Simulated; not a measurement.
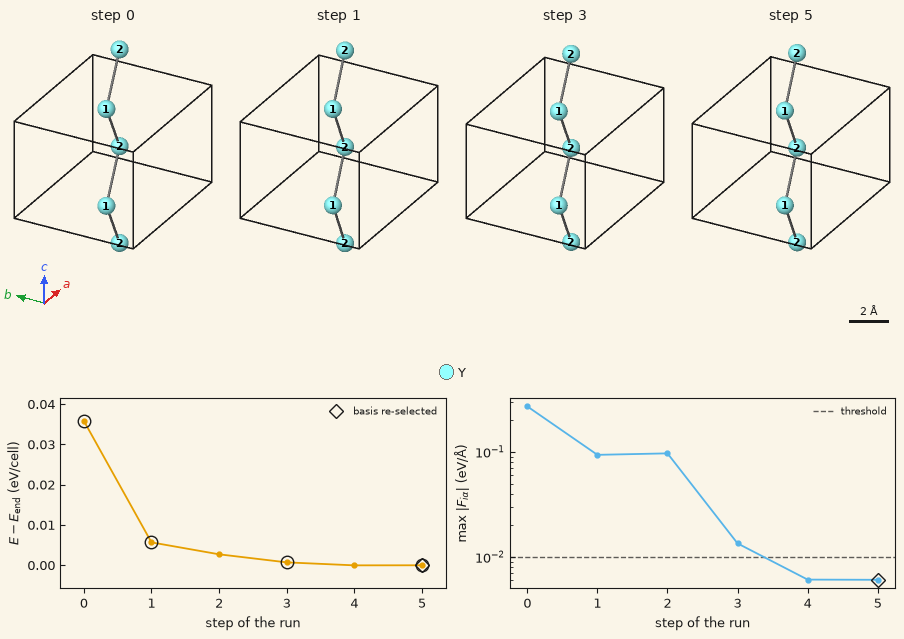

Frames of a relaxation of a wire of composition Y, marked on the history of the run. The picture is a ball-and-stick view of the cell of the calculation, with the vacuum cut short, seen from a free direction.

Case: zigzag chain of atoms.

Level of theory: DFT PBEsol, scalar-relativistic, plane waves, PAW.

The input:
```yaml
crystal:
  lattice:
    - [10.4, 0.0, 0.0]
    - [0.0, 9.3, 0.0]
    - [0.0, 0.0, 5.6383792426]
  atoms:
    - { symbol: "Y", position: [0.4322310187, 0.5, 0.0], spin: 1.5 }
    - { symbol: "Y", position: [0.5677689813, 0.5, 0.5], spin: 1.5 }
basis:
  ecutwfc: 420
kpoints:
  mp_grid: { grid: [1, 1, 12] }
hamiltonian:
  xc: pbesol
scf:
  occupations: { method: gaussian, width: 0.05 }
output:
  forces: true
  stress: true
  eigenvalues: true
  populations: true
  write_density: true
  write_potential: true
  elf: true
  volumetric_format: npy
magnetization:
  spin_polarized: true
relax:
  adjacent_minimum: "off"
  f_tol: 0.01
  max_steps: 45
  cell: { fix: [a, b, alpha, beta, gamma], stress_tol: 0.03 }
```

Launched with:
```bash
dft run input.yaml --threads 2 --pin off --max-ram 5120MiB --backend cpu --events-out ev --progress --plain --runs-dir out
```

**What happens along the run?**

The largest moves relative to the structure's centre, 0.051 Å, are those of Y1 and Y2. Along the periodic axis the drawn cell goes c 5.638 → 5.515 Å (−2.2 %). Near-neighbour distances that change, for instance: Y1–Y2 3.152 → 3.051 Å. Among the angles between lasting bonds that change: Y2–Y1–Y2 126.9° → 129.3°. Over 4 accepted moves (5 points after the start) the energy falls by 35.9 meV per cell of the calculation. Largest force component: 0.27 eV/Å at the start, 0.0061 eV/Å at the end. At 1 point the geometry stayed and the basis and grid were re-selected for the new cell (energy shift of less than 0.05 meV per cell of the calculation at most each time). Energy changes below include the shifts from bases selected anew. From step 0 to 1: Y atoms move most (0.06 Å), energy −30.2 meV per cell of the calculation. From step 1 to 3: Y atoms move most (0.02 Å), energy −5.0 meV per cell of the calculation. From step 3 to 5: energy −0.7 meV per cell of the calculation.

Limits of the set-up: the k-point mesh may be coarse for a cell with partly filled bands.

Timing: a run of the PBEsol cell relaxation behind this (2 atoms in its input) needed 37 s of wall time on 2 threads of Intel Xeon Platinum 8375C (Ice Lake). The host was shared, and the program was a development build.
